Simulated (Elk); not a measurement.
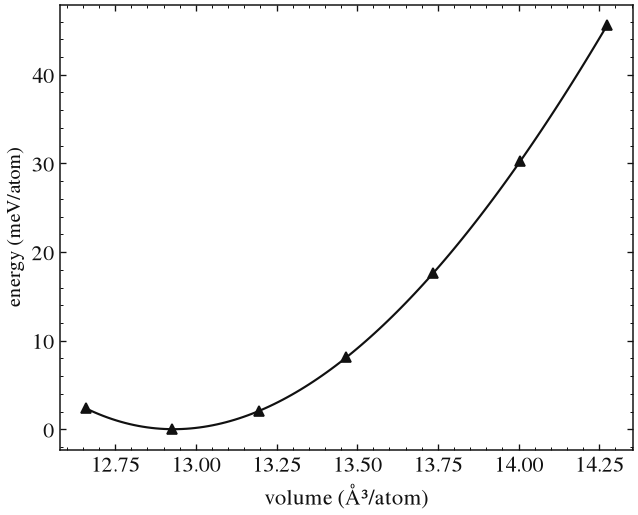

The picture above shows the energy against volume for AlCu, space group Pm-3m (No. 221).

The given structure:
```yaml
crystal:
  lattice:
    - [2.99751, 0.00000, 0.00000]
    - [0.00000, 2.99751, 0.00000]
    - [0.00000, 0.00000, 2.99751]
  atoms:
    - { symbol: Cu, position: [0.50000, 0.50000, 0.50000] }
    - { symbol: Al, position: [0.00000, 0.00000, 0.00000] }
```

How it was computed, with Elk 11.2.3 (patched build): all-electron LAPW DFT, no spin polarisation; energies at scaled volumes of the given cell, shape and fractions fixed, counted from the fit's minimum, third-order Birch-Murnaghan fit. Level: PBEsol.

- k mesh: 9×9×9
- occupations: Fermi–Dirac
- smearing width: 0.05 eV
- potentials: APW+lo converged
- program settings: rgkmax 10

This calculation gives: equilibrium volume 12.93 Å³/atom and bulk modulus 127 GPa.

Now Cu is replaced by Rh on all its sites, which gives AlRh in the same structure. What happens?

The equilibrium volume rises from 12.93 to 13.12 Å³/atom (+1.5 %) and the bulk modulus rises from 127 to 212 GPa (+67 %).

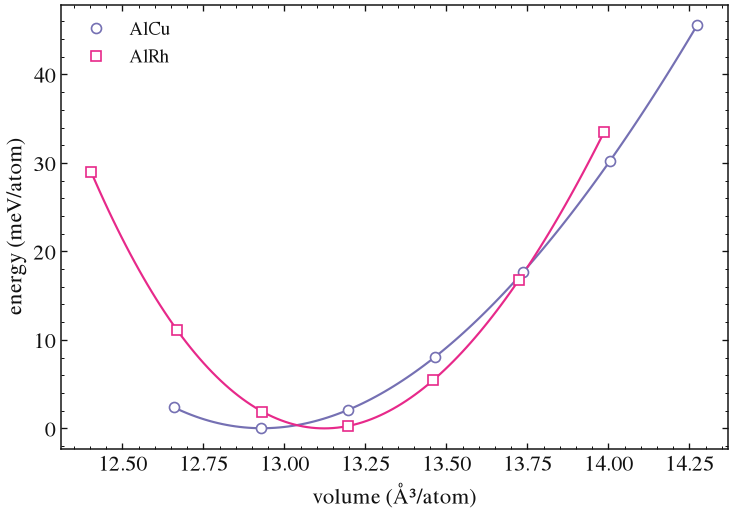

The two results together.

V0 and the bulk modulus come from third-order Birch–Murnaghan fits.

Cost: of two timed runs behind this (PBEsol single point; inputs of 2 atoms), the shorter needed 1.8 min of wall time and the longer 3.2 min, on 2 threads of AMD EPYC 9R45 (Zen 5) or Arm Neoverse V2. Launch command: `OMP_NUM_THREADS=2 elk`. The hosts were shared with other jobs, which can slow a run.
